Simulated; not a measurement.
Here is a crystal structure:

```yaml
crystal:
  lattice:
    - [3.41556, 0.00000, 0.00000]
    - [-1.70778, 2.95796, 0.00000]
    - [0.00000, 0.00000, 13.15689]
  atoms:
    - { symbol: Te, position: [0.33333, 0.66667, 0.61108] }
    - { symbol: Te, position: [0.66667, 0.33333, 0.11108] }
    - { symbol: Te, position: [0.66667, 0.33333, 0.38892] }
    - { symbol: Te, position: [0.33333, 0.66667, 0.88892] }
    - { symbol: Mo, position: [0.33333, 0.66667, 0.25000] }
    - { symbol: Mo, position: [0.66667, 0.33333, 0.75000] }
```

Summarise the structure in words.

The solid is Te$_{2}$Mo. The structure has P6_3/mmc (No. 194) symmetry and a primitive hexagonal lattice. In terms of structure types, this is 2H molybdenite (MoS₂) type. It has 6 atoms to the cell (4 Te, 2 Mo). The polyhedra are MoTe6 trigonal prisms; they share edges. The coordination shell of Te holds three Mo in a trigonal pyramidal arrangement at 2.69 Å. Each Mo has six Te in a trigonal prismatic arrangement at 2.69 Å. The contacts within bonding distance build Te2Mo layers parallel to (001).

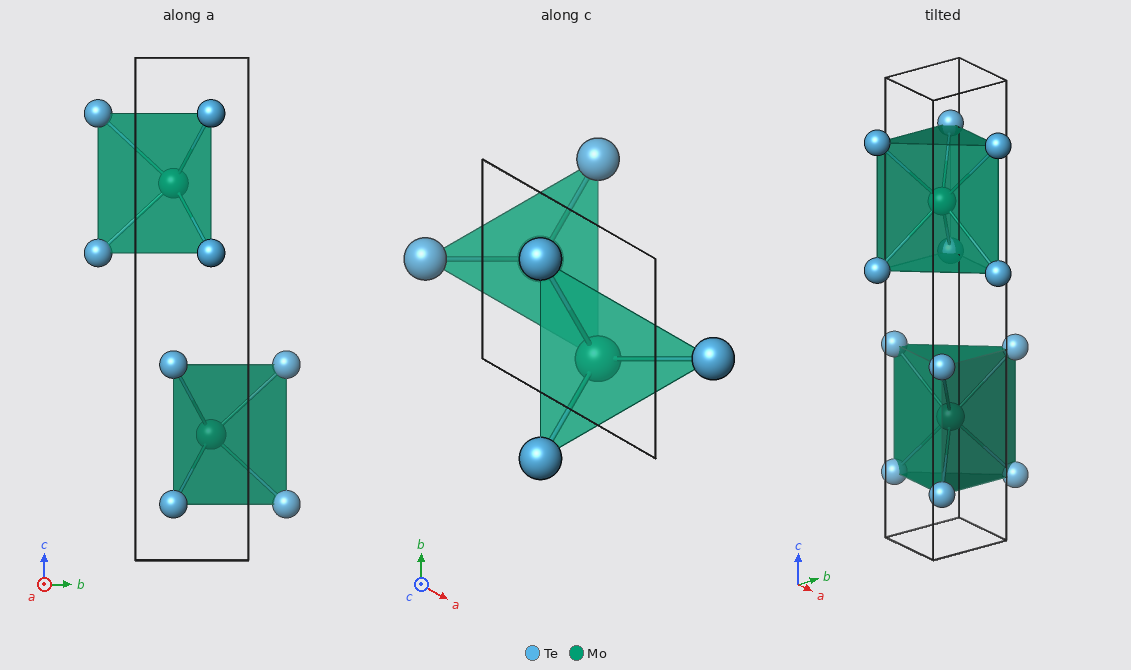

Polyhedral representation of a periodic structure, projected along the a axis, along the c axis and slightly off an axis. Thin lines show the conventional unit cell, with boundary atoms drawn in all their periodic places. A few atoms beyond the faces are included. Colours: tellurium blue, molybdenum teal.

It goes back to a structure listed in the Materials Project. It was relaxed with DFT PBE, scalar-relativistic, plane waves, PAW under a constraint or pressure on the cell, so some stress remains.

At this level of theory the run's own cell isn't at rest (compressed, at 10 GPa), so its distances can differ from those at equilibrium, the more so the softer the solid.

A run of the calculation behind this (6 atoms in its input) took 2.1 min on one thread of Arm Neoverse V2, with a peak memory of 0.59 GiB. Launch command: `dft run input.yaml --threads 1 --pin off --max-ram 2560MiB --backend cpu --events-out ev --progress --plain --runs-dir out`. The host was shared with other jobs. The program was a development build.
